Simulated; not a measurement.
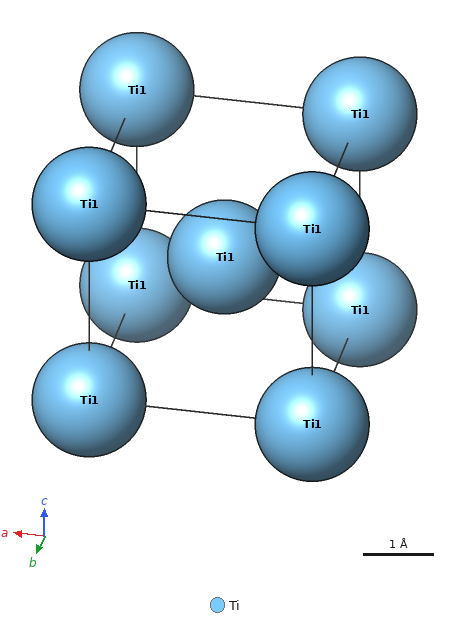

Fig. 1: The input geometry (spheres-only view of the cell 2 times as large as that of the calculation, set on its symmetry axes, seen at an oblique angle; atoms are numbered from 1 in the order of the input).

**Run report: Ti, geometry relaxation (part 1 of 2)**

The run: geometry relaxation of Ti (Im-3m, 1 atom in the cell). Method and program: DFT, RPBE, plane waves, PAW, Ueff = 6 eV on Ti d.

The structure derives from an entry of the Crystallography Open Database. The run did not end well. Figures and captions count atoms from 1; the log counts them from 0 in places.

Output
```
The last accepted step is kept in [file] (removed where the run ends without a failure and the disk answers)
Ti: projections on atomic orbitals take those of the free atom [Ne] 3s2 3p6 3d2 4s2, of charge +0.00 (hamiltonian.pseudopotentials.projection_atoms); the dataset's partial waves leave at most 4.1e-7 of an orbital's norm unspanned inside its sphere
Engine: dft, x86_64-unknown-linux-gnu
Pseudopotentials: kind: paw
Pseudopotential: Ti, paw, valence charge 12, recommended cutoff 420 eV (normal), Ti.paw
Functional definition: RPBE
  parameter kappa = 0.804
  parameter beta = 0.06672455060314922
  exchange = rpbe_x(kappa = kappa, mu = beta*pi^2/3)
  correlation = pbe_c(beta = beta)
Crystal: 1 atoms, lattice volume = 17.676 Å³
Basis set: ecut = 420 eV, 369 PW (Γ), exchange–correlation on 40×40×40 points (8 copies of the dense FFT grid, shifted against one another)
Bands: 10, of which v1, the nominal top of the filled ones, is band 6 counted from 1 (5 counted from 0)
Symmetry: 48 space group operations
Space group: Im-3m (ITA 229), of the structure as read, at distance tolerance 2.6e-5 Å
k-points: 195 of 5832
Non-local potential: Ti, projectors of the file, l = 0: 3, l = 1: 2, l = 2: 3, l = 3: 1
PAW form: soft (Blöchl's): semilocal exchange-correlation on the pseudo side does not see the compensation charge
PAW frozen core: Ti, regenerated for the run's functional, and the local potential with it (the file was generated under x = pbe(κ = 0.804, μ = 0.2195149727645171), c = pbe(β = 0.06672455060314922))
PAW one-centre angular grid: Ti, 590 points (default); XC on 64 Gauss nodes
Initial density: superposition of atomic densities (chi_scale 0.1, normalization cell)
Initial wavefunctions: pseudopotential atomic-orbital guess
Functional: x = rpbe, c = pbe(β = 0.06672455060314922)
SCF iter   1: F=—  HF=-2498.044117 eV  |F-HF|=—  |Δ(HF+E_count)|=         —  Δρ=8.97e-2  dr2=1.65e0  ethr=3.10e-3  ⟨swp⟩=4.2  Hψ=9689  notcnv=0
preconditioner: auto → none  [metal: Δε(μ)=0.005 eV  Ē_g=4.815 eV  σ=0.100 eV  W_gap=0.03  n_scr=0 (ndim 8)  ℏωp=17.7 eV  f_vac=0.000  D(μ)=1.93/eV (n_scr^D=18)]
SCF iter   2: F=—  HF=-2497.674913 eV  |F-HF|=—  |Δ(HF+E_count)|=   3.69e-1  Δρ=3.76e-2  dr2=1.77e-1  ethr=3.10e-3  ⟨swp⟩=2.0  Hψ=5408  notcnv=0  defer=32
SCF iter   3: F=—  HF=-2497.676253 eV  |F-HF|=—  |Δ(HF+E_count)|=   1.34e-3  Δρ=9.88e-3  dr2=1.31e-2  ethr=1.48e-3  ⟨swp⟩=2.8  Hψ=3803  notcnv=0  defer=32
SCF iter   4: F=—  HF=-2497.733222 eV  |F-HF|=—  |Δ(HF+E_count)|=   5.70e-2  Δρ=8.91e-3  dr2=1.23e-2  ethr=1.09e-4  ⟨swp⟩=2.1  Hψ=3071  notcnv=0  defer=31
SCF iter   5: F=—  HF=-2497.795187 eV  |F-HF|=—  |Δ(HF+E_count)|=   6.20e-2  Δρ=2.04e-2  dr2=8.33e-2  ethr=1.03e-4  ⟨swp⟩=2.2  Hψ=4321  notcnv=0  defer=26  recentre
SCF iter   6: F=—  HF=-2497.759212 eV  |F-HF|=—  |Δ(HF+E_count)|=   3.60e-2  Δρ=7.24e-3  dr2=6.87e-3  ethr=1.03e-4  ⟨swp⟩=2.2  Hψ=4114  notcnv=0  defer=26
SCF iter   7: F=—  HF=-2497.742639 eV  |F-HF|=—  |Δ(HF+E_count)|=   1.66e-2  Δρ=1.01e-2  dr2=1.69e-2  ethr=5.73e-5  ⟨swp⟩=2.1  Hψ=2634  notcnv=0  defer=25
SCF iter   8: F=—  HF=-2497.728727 eV  |F-HF|=—  |Δ(HF+E_count)|=   1.39e-2  Δρ=1.23e-2  dr2=2.69e-2  ethr=5.73e-5  ⟨swp⟩=1.5  Hψ=2234  notcnv=0  defer=25
SCF iter   9: F=—  HF=-2497.731828 eV  |F-HF|=—  |Δ(HF+E_count)|=   3.10e-3  Δρ=1.45e-2  dr2=3.91e-2  ethr=5.73e-5  ⟨swp⟩=2.1  Hψ=3946  notcnv=0  defer=25
SCF iter  10: F=—  HF=-2497.725737 eV  |F-HF|=—  |Δ(HF+E_count)|=   6.09e-3  Δρ=6.24e-3  dr2=4.05e-3  ethr=5.73e-5  ⟨swp⟩=2.1  Hψ=3699  notcnv=0  defer=25
SCF iter  11: F=—  HF=-2497.727489 eV  |F-HF|=—  |Δ(HF+E_count)|=   1.75e-3  Δρ=5.94e-3  dr2=2.18e-3  ethr=3.38e-5  ⟨swp⟩=1.0  Hψ=2062  notcnv=0  defer=25
SCF iter  12: F=—  HF=-2497.797561 eV  |F-HF|=—  |Δ(HF+E_count)|=   7.01e-2  Δρ=5.86e-3  dr2=2.81e-3  ethr=1.82e-5  ⟨swp⟩=2.1  Hψ=4125  notcnv=0  defer=17
SCF iter  13: F=—  HF=-2497.743529 eV  |F-HF|=—  |Δ(HF+E_count)|=   5.40e-2  Δρ=6.74e-3  dr2=6.20e-3  ethr=1.82e-5  ⟨swp⟩=2.9  Hψ=3750  notcnv=0  defer=20
SCF iter  14: F=—  HF=-2497.692323 eV  |F-HF|=—  |Δ(HF+E_count)|=   5.12e-2  Δρ=1.47e-2  dr2=3.87e-2  ethr=1.82e-5  ⟨swp⟩=2.2  Hψ=4205  notcnv=0  defer=20  recentre
SCF iter  15: F=—  HF=-2497.732129 eV  |F-HF|=—  |Δ(HF+E_count)|=   3.98e-2  Δρ=1.61e-2  dr2=4.85e-2  ethr=1.82e-5  ⟨swp⟩=2.3  Hψ=3810  notcnv=0  defer=19
SCF iter  16: F=—  HF=-2497.804876 eV  |F-HF|=—  |Δ(HF+E_count)|=   7.27e-2  Δρ=1.65e-2  dr2=4.88e-2  ethr=1.82e-5  ⟨swp⟩=2.0  Hψ=3614  notcnv=0  defer=14
SCF iter  17: F=—  HF=-2497.677506 eV  |F-HF|=—  |Δ(HF+E_count)|=   1.27e-1  Δρ=1.01e-2  dr2=1.44e-2  ethr=1.82e-5  ⟨swp⟩=2.2  Hψ=4575  notcnv=0  defer=18
SCF iter  18: F=—  HF=-2497.560555 eV  |F-HF|=—  |Δ(HF+E_count)|=   1.17e-1  Δρ=3.94e-2  dr2=2.90e-1  ethr=1.82e-5  ⟨swp⟩=2.4  Hψ=4458  notcnv=0  defer=23  recentre
SCF iter  19: F=—  HF=-2497.563430 eV  |F-HF|=—  |Δ(HF+E_count)|=   2.88e-3  Δρ=4.50e-2  dr2=3.78e-1  ethr=1.82e-5  ⟨swp⟩=1.8  Hψ=2867  notcnv=0  defer=22
SCF iter  20: F=—  HF=-2497.698115 eV  |F-HF|=—  |Δ(HF+E_count)|=   1.35e-1  Δρ=2.22e-2  dr2=8.63e-2  ethr=1.82e-5  ⟨swp⟩=2.5  Hψ=4041  notcnv=1  defer=18
SCF iter  21: F=—  HF=-2497.505491 eV  |F-HF|=—  |Δ(HF+E_count)|=   1.93e-1  Δρ=4.01e-2  dr2=2.96e-1  ethr=1.82e-5  ⟨swp⟩=2.4  Hψ=4856  notcnv=0  defer=18  recentre
SCF iter  22: F=—  HF=-2497.545810 eV  |F-HF|=—  |Δ(HF+E_count)|=   4.03e-2  Δρ=3.32e-2  dr2=2.02e-1  ethr=1.82e-5  ⟨swp⟩=2.7  Hψ=3209  notcnv=0  defer=18
SCF iter  23: F=—  HF=-2497.604143 eV  |F-HF|=—  |Δ(HF+E_count)|=   5.83e-2  Δρ=4.17e-2  dr2=3.16e-1  ethr=1.82e-5  ⟨swp⟩=2.0  Hψ=3851  notcnv=0  defer=18
SCF iter  24: F=—  HF=-2497.609498 eV  |F-HF|=—  |Δ(HF+E_count)|=   5.36e-3  Δρ=3.69e-2  dr2=2.41e-1  ethr=1.82e-5  ⟨swp⟩=1.7  Hψ=2197  notcnv=0  defer=18
SCF iter  25: F=—  HF=-2497.685285 eV  |F-HF|=—  |Δ(HF+E_count)|=   7.58e-2  Δρ=2.10e-2  dr2=7.55e-2  ethr=1.82e-5  ⟨swp⟩=2.1  Hψ=4058  notcnv=0  defer=16
SCF iter  26: F=—  HF=-2498.348209 eV  |F-HF|=—  |Δ(HF+E_count)|=   6.63e-1  Δρ=9.88e-2  dr2=1.76e0  ethr=1.82e-5  ⟨swp⟩=3.0  Hψ=5267  notcnv=0  defer=13  recentre
SCF iter  27: F=—  HF=-2497.496548 eV  |F-HF|=—  |Δ(HF+E_count)|=   8.52e-1  Δρ=3.30e-2  dr2=1.97e-1  ethr=1.82e-5  ⟨swp⟩=3.8  Hψ=5810  notcnv=0  defer=10
SCF iter  28: F=—  HF=-2497.580564 eV  |F-HF|=—  |Δ(HF+E_count)|=   8.40e-2  Δρ=2.88e-2  dr2=1.50e-1  ethr=1.82e-5  ⟨swp⟩=2.0  Hψ=4560  notcnv=0  defer=12
SCF iter  29: F=—  HF=-2497.712676 eV  |F-HF|=—  |Δ(HF+E_count)|=   1.32e-1  Δρ=2.38e-2  dr2=1.03e-1  ethr=1.82e-5  ⟨swp⟩=2.4  Hψ=4031  notcnv=0  defer=12
SCF iter  30: F=—  HF=-2497.854353 eV  |F-HF|=—  |Δ(HF+E_count)|=   1.42e-1  Δρ=3.83e-2  dr2=2.60e-1  ethr=1.82e-5  ⟨swp⟩=2.3  Hψ=4748  notcnv=0  defer=5  recentre
SCF iter  31: F=—  HF=-2497.943422 eV  |F-HF|=—  |Δ(HF+E_count)|=   8.91e-2  Δρ=4.95e-2  dr2=4.31e-1  ethr=1.82e-5  ⟨swp⟩=2.3  Hψ=3968  notcnv=0  defer=2
SCF iter  32: F=—  HF=-2497.723639 eV  |F-HF|=—  |Δ(HF+E_count)|=   2.20e-1  Δρ=2.51e-2  dr2=1.15e-1  ethr=1.82e-5  ⟨swp⟩=2.5  Hψ=4206  notcnv=1  defer=2
SCF iter  33: F=—  HF=-2497.754726 eV  |F-HF|=—  |Δ(HF+E_count)|=   3.11e-2  Δρ=2.65e-2  dr2=1.24e-1  ethr=1.82e-5  ⟨swp⟩=2.0  Hψ=3352  notcnv=0  defer=2
SCF iter  34: F=—  HF=-2497.883301 eV  |F-HF|=—  |Δ(HF+E_count)|=   1.29e-1  Δρ=3.87e-2  dr2=2.56e-1  ethr=1.82e-5  ⟨swp⟩=2.1  Hψ=4006  notcnv=0  defer=3
SCF iter  35: F=—  HF=-2497.784609 eV  |F-HF|=—  |Δ(HF+E_count)|=   9.87e-2  Δρ=2.53e-2  dr2=1.10e-1  ethr=1.82e-5  ⟨swp⟩=2.0  Hψ=4481  notcnv=0  defer=2
SCF iter  36: F=—  HF=-2497.670535 eV  |F-HF|=—  |Δ(HF+E_count)|=   1.14e-1  Δρ=1.60e-2  dr2=4.34e-2  ethr=1.82e-5  ⟨swp⟩=2.3  Hψ=4293  notcnv=0  defer=2
SCF iter  37: F=—  HF=-2497.599861 eV  |F-HF|=—  |Δ(HF+E_count)|=   7.07e-2  Δρ=1.90e-2  dr2=6.16e-2  ethr=1.82e-5  ⟨swp⟩=2.0  Hψ=4287  notcnv=0  defer=2
SCF iter  38: F=—  HF=-2497.663287 eV  |F-HF|=—  |Δ(HF+E_count)|=   6.34e-2  Δρ=1.73e-2  dr2=5.12e-2  ethr=1.82e-5  ⟨swp⟩=2.1  Hψ=3953  notcnv=0  defer=2
SCF iter  39: F=—  HF=-2497.755461 eV  |F-HF|=—  |Δ(HF+E_count)|=   9.22e-2  Δρ=2.04e-2  dr2=7.15e-2  ethr=1.82e-5  ⟨swp⟩=2.2  Hψ=4200  notcnv=0  defer=2
SCF iter  40: F=—  HF=-2497.999830 eV  |F-HF|=—  |Δ(HF+E_count)|=   2.44e-1  Δρ=5.47e-2  dr2=5.31e-1  ethr=1.82e-5  ⟨swp⟩=2.5  Hψ=4579  notcnv=0  defer=2  recentre
SCF iter  41: F=—  HF=-2497.727545 eV  |F-HF|=—  |Δ(HF+E_count)|=   2.72e-1  Δρ=1.72e-2  dr2=5.17e-2  ethr=1.82e-5  ⟨swp⟩=2.6  Hψ=4563  notcnv=0  defer=2
SCF iter  42: F=—  HF=-2497.774334 eV  |F-HF|=—  |Δ(HF+E_count)|=   4.68e-2  Δρ=1.66e-2  dr2=4.67e-2  ethr=1.82e-5  ⟨swp⟩=2.7  Hψ=3503  notcnv=0  defer=2
SCF iter  43: F=—  HF=-2497.918249 eV  |F-HF|=—  |Δ(HF+E_count)|=   1.44e-1  Δρ=4.40e-2  dr2=3.42e-1  ethr=1.82e-5  ⟨swp⟩=2.6  Hψ=4213  notcnv=0  defer=4  recentre
SCF iter  44: F=—  HF=-2497.796233 eV  |F-HF|=—  |Δ(HF+E_count)|=   1.22e-1  Δρ=2.79e-2  dr2=1.37e-1  ethr=1.82e-5  ⟨swp⟩=2.0  Hψ=4572  notcnv=0  defer=3
SCF iter  45: F=—  HF=-2497.710342 eV  |F-HF|=—  |Δ(HF+E_count)|=   8.59e-2  Δρ=1.85e-2  dr2=6.07e-2  ethr=1.82e-5  ⟨swp⟩=2.1  Hψ=4239  notcnv=0  defer=4
SCF iter  46: F=—  HF=-2497.687353 eV  |F-HF|=—  |Δ(HF+E_count)|=   2.30e-2  Δρ=1.80e-2  dr2=5.66e-2  ethr=1.82e-5  ⟨swp⟩=1.9  Hψ=2775  notcnv=0  defer=4
SCF iter  47: F=—  HF=-2497.652783 eV  |F-HF|=—  |Δ(HF+E_count)|=   3.46e-2  Δρ=1.81e-2  dr2=5.66e-2  ethr=1.82e-5  ⟨swp⟩=3.0  Hψ=3231  notcnv=0  defer=4
SCF iter  48: F=—  HF=-2497.598720 eV  |F-HF|=—  |Δ(HF+E_count)|=   5.41e-2  Δρ=2.23e-2  dr2=8.73e-2  ethr=1.82e-5  ⟨swp⟩=2.2  Hψ=3389  notcnv=0  defer=4
SCF iter  49: F=—  HF=-2497.584303 eV  |F-HF|=—  |Δ(HF+E_count)|=   1.44e-2  Δρ=2.56e-2  dr2=1.17e-1  ethr=1.82e-5  ⟨swp⟩=1.3  Hψ=2428  notcnv=0  defer=4
SCF iter  50: F=—  HF=-2497.390613 eV  |F-HF|=—  |Δ(HF+E_count)|=   1.94e-1  Δρ=3.78e-2  dr2=2.31e-1  ethr=1.82e-5  ⟨swp⟩=2.3  Hψ=4104  notcnv=0  defer=4
SCF iter  51: F=—  HF=-2497.413214 eV  |F-HF|=—  |Δ(HF+E_count)|=   2.26e-2  Δρ=3.09e-2  dr2=1.55e-1  ethr=1.82e-5  ⟨swp⟩=2.6  Hψ=3850  notcnv=0  defer=4
SCF iter  52: F=—  HF=-2497.620942 eV  |F-HF|=—  |Δ(HF+E_count)|=   2.08e-1  Δρ=5.43e-3  dr2=1.40e-3  ethr=1.82e-5  ⟨swp⟩=2.4  Hψ=4024  notcnv=0  defer=3
SCF iter  53: F=—  HF=-2497.629620 eV  |F-HF|=—  |Δ(HF+E_count)|=   8.68e-3  Δρ=1.02e-2  dr2=1.31e-2  ethr=1.17e-5  ⟨swp⟩=2.0  Hψ=4624  notcnv=0  defer=3
SCF iter  54: F=—  HF=-2497.636834 eV  |F-HF|=—  |Δ(HF+E_count)|=   7.21e-3  Δρ=8.92e-3  dr2=8.72e-3  ethr=1.17e-5  ⟨swp⟩=1.1  Hψ=1990  notcnv=0  defer=3
SCF iter  55: F=—  HF=-2497.785356 eV  |F-HF|=—  |Δ(HF+E_count)|=   1.49e-1  Δρ=2.04e-2  dr2=6.82e-2  ethr=1.17e-5  ⟨swp⟩=3.0  Hψ=4211  notcnv=0  defer=5  recentre
SCF iter  56: F=—  HF=-2497.747110 eV  |F-HF|=—  |Δ(HF+E_count)|=   3.82e-2  Δρ=1.59e-2  dr2=3.99e-2  ethr=1.17e-5  ⟨swp⟩=2.4  Hψ=3886  notcnv=0  defer=3
SCF iter  57: F=—  HF=-2497.661279 eV  |F-HF|=—  |Δ(HF+E_count)|=   8.58e-2  Δρ=1.37e-2  dr2=2.93e-2  ethr=1.17e-5  ⟨swp⟩=2.2  Hψ=4023  notcnv=0  defer=3
SCF iter  58: F=—  HF=-2497.698814 eV  |F-HF|=—  |Δ(HF+E_count)|=   3.75e-2  Δρ=1.74e-2  dr2=4.99e-2  ethr=1.17e-5  ⟨swp⟩=2.0  Hψ=4320  notcnv=0  defer=3
SCF iter  59: F=—  HF=-2497.743116 eV  |F-HF|=—  |Δ(HF+E_count)|=   4.43e-2  Δρ=1.99e-2  dr2=6.71e-2  ethr=1.17e-5  ⟨swp⟩=2.1  Hψ=3825  notcnv=0  defer=3
SCF iter  60: F=—  HF=-2497.644444 eV  |F-HF|=—  |Δ(HF+E_count)|=   9.87e-2  Δρ=1.84e-2  dr2=5.82e-2  ethr=1.17e-5  ⟨swp⟩=2.2  Hψ=4147  notcnv=0  defer=3
SCF iter  61: F=—  HF=-2497.636638 eV  |F-HF|=—  |Δ(HF+E_count)|=   7.81e-3  Δρ=1.89e-2  dr2=6.12e-2  ethr=1.17e-5  ⟨swp⟩=1.1  Hψ=2611  notcnv=0  defer=3
SCF iter  62: F=—  HF=-2497.686041 eV  |F-HF|=—  |Δ(HF+E_count)|=   4.94e-2  Δρ=1.85e-2  dr2=5.92e-2  ethr=1.17e-5  ⟨swp⟩=2.0  Hψ=3716  notcnv=0  defer=3
SCF iter  63: F=—  HF=-2497.739468 eV  |F-HF|=—  |Δ(HF+E_count)|=   5.34e-2  Δρ=1.55e-2  dr2=4.12e-2  ethr=1.17e-5  ⟨swp⟩=2.5  Hψ=3386  notcnv=0  defer=3
SCF iter  64: F=—  HF=-2497.937097 eV  |F-HF|=—  |Δ(HF+E_count)|=   1.98e-1  Δρ=4.66e-2  dr2=3.82e-1  ethr=1.17e-5  ⟨swp⟩=2.7  Hψ=4625  notcnv=0  defer=2  recentre
SCF iter  65: F=—  HF=-2497.641324 eV  |F-HF|=—  |Δ(HF+E_count)|=   2.96e-1  Δρ=1.99e-2  dr2=6.89e-2  ethr=1.17e-5  ⟨swp⟩=2.8  Hψ=4716  notcnv=0  defer=4
SCF iter  66: F=—  HF=-2497.730745 eV  |F-HF|=—  |Δ(HF+E_count)|=   8.94e-2  Δρ=2.03e-2  dr2=7.22e-2  ethr=1.17e-5  ⟨swp⟩=2.2  Hψ=4470  notcnv=0  defer=11
SCF iter  67: F=—  HF=-2497.741153 eV  |F-HF|=—  |Δ(HF+E_count)|=   1.04e-2  Δρ=1.80e-2  dr2=5.64e-2  ethr=1.17e-5  ⟨swp⟩=1.4  Hψ=2337  notcnv=0  defer=11
SCF iter  68: F=—  HF=-2497.795527 eV  |F-HF|=—  |Δ(HF+E_count)|=   5.44e-2  Δρ=2.27e-2  dr2=8.93e-2  ethr=1.17e-5  ⟨swp⟩=2.1  Hψ=3597  notcnv=0  defer=8
SCF iter  69: F=—  HF=-2497.681628 eV  |F-HF|=—  |Δ(HF+E_count)|=   1.14e-1  Δρ=1.70e-2  dr2=4.98e-2  ethr=1.17e-5  ⟨swp⟩=2.3  Hψ=4308  notcnv=0  defer=9
SCF iter  70: F=—  HF=-2497.774406 eV  |F-HF|=—  |Δ(HF+E_count)|=   9.28e-2  Δρ=1.97e-2  dr2=6.67e-2  ethr=1.17e-5  ⟨swp⟩=2.2  Hψ=4473  notcnv=0  defer=10
SCF iter  71: F=—  HF=-2497.722346 eV  |F-HF|=—  |Δ(HF+E_count)|=   5.21e-2  Δρ=1.32e-2  dr2=2.90e-2  ethr=1.17e-5  ⟨swp⟩=2.0  Hψ=4167  notcnv=0  defer=9
SCF iter  72: F=—  HF=-2497.723511 eV  |F-HF|=—  |Δ(HF+E_count)|=   1.16e-3  Δρ=1.57e-2  dr2=4.16e-2  ethr=1.17e-5  ⟨swp⟩=1.7  Hψ=2385  notcnv=0  defer=8
SCF iter  73: F=—  HF=-2497.712799 eV  |F-HF|=—  |Δ(HF+E_count)|=   1.07e-2  Δρ=1.73e-2  dr2=5.11e-2  ethr=1.17e-5  ⟨swp⟩=1.6  Hψ=2159  notcnv=0  defer=8
SCF iter  74: F=—  HF=-2497.628598 eV  |F-HF|=—  |Δ(HF+E_count)|=   8.42e-2  Δρ=1.87e-2  dr2=6.08e-2  ethr=1.17e-5  ⟨swp⟩=2.2  Hψ=3930  notcnv=0  defer=9
SCF iter  75: F=—  HF=-2497.410918 eV  |F-HF|=—  |Δ(HF+E_count)|=   2.18e-1  Δρ=4.26e-2  dr2=3.03e-1  ethr=1.17e-5  ⟨swp⟩=2.5  Hψ=4678  notcnv=0  defer=10  recentre
SCF iter  76: F=—  HF=-2496.062722 eV  |F-HF|=—  |Δ(HF+E_count)|=    1.35e0  Δρ=7.97e-2  dr2=6.44e-1  ethr=1.17e-5  ⟨swp⟩=2.6  Hψ=4711  notcnv=0  defer=22
SCF iter  77: F=—  HF=-2496.088477 eV  |F-HF|=—  |Δ(HF+E_count)|=   2.58e-2  Δρ=7.29e-2  dr2=5.01e-1  ethr=1.17e-5  ⟨swp⟩=2.0  Hψ=4435  notcnv=0  defer=22
SCF iter  78: F=—  HF=-2496.200472 eV  |F-HF|=—  |Δ(HF+E_count)|=   1.12e-1  Δρ=6.48e-2  dr2=3.65e-1  ethr=1.17e-5  ⟨swp⟩=2.0  Hψ=3879  notcnv=0  defer=22
SCF iter  79: F=—  HF=-2496.836560 eV  |F-HF|=—  |Δ(HF+E_count)|=   6.36e-1  Δρ=3.90e-2  dr2=1.05e-1  ethr=1.17e-5  ⟨swp⟩=2.3  Hψ=4039  notcnv=0  defer=20
SCF iter  80: F=—  HF=-2497.610174 eV  |F-HF|=—  |Δ(HF+E_count)|=   7.74e-1  Δρ=8.66e-3  dr2=1.37e-2  ethr=1.17e-5  ⟨swp⟩=2.8  Hψ=5019  notcnv=0  defer=20
SCF iter  81: F=—  HF=-2497.665228 eV  |F-HF|=—  |Δ(HF+E_count)|=   5.51e-2  Δρ=4.69e-3  dr2=1.27e-3  ethr=1.17e-5  ⟨swp⟩=2.4  Hψ=4518  notcnv=0  defer=26
SCF iter  82: F=—  HF=-2497.728269 eV  |F-HF|=—  |Δ(HF+E_count)|=   6.30e-2  Δρ=7.31e-3  dr2=6.43e-3  ethr=1.06e-5  ⟨swp⟩=2.3  Hψ=3939  notcnv=0  defer=25
SCF iter  83: F=—  HF=-2497.764892 eV  |F-HF|=—  |Δ(HF+E_count)|=   3.66e-2  Δρ=9.29e-3  dr2=1.15e-2  ethr=1.06e-5  ⟨swp⟩=2.8  Hψ=3413  notcnv=0  defer=21
SCF iter  84: F=—  HF=-2497.756681 eV  |F-HF|=—  |Δ(HF+E_count)|=   8.21e-3  Δρ=1.62e-2  dr2=4.41e-2  ethr=1.06e-5  ⟨swp⟩=2.0  Hψ=4095  notcnv=0  defer=20  recentre
SCF iter  85: F=—  HF=-2497.754304 eV  |F-HF|=—  |Δ(HF+E_count)|=   2.38e-3  Δρ=1.10e-2  dr2=1.72e-2  ethr=1.06e-5  ⟨swp⟩=2.0  Hψ=3902  notcnv=0  defer=18
SCF iter  86: F=—  HF=-2497.747862 eV  |F-HF|=—  |Δ(HF+E_count)|=   6.44e-3  Δρ=6.91e-3  dr2=4.84e-3  ethr=1.06e-5  ⟨swp⟩=2.2  Hψ=3221  notcnv=0  defer=17
SCF iter  87: F=—  HF=-2497.771670 eV  |F-HF|=—  |Δ(HF+E_count)|=   2.38e-2  Δρ=1.08e-2  dr2=1.64e-2  ethr=1.06e-5  ⟨swp⟩=2.1  Hψ=2988  notcnv=0  defer=16
```
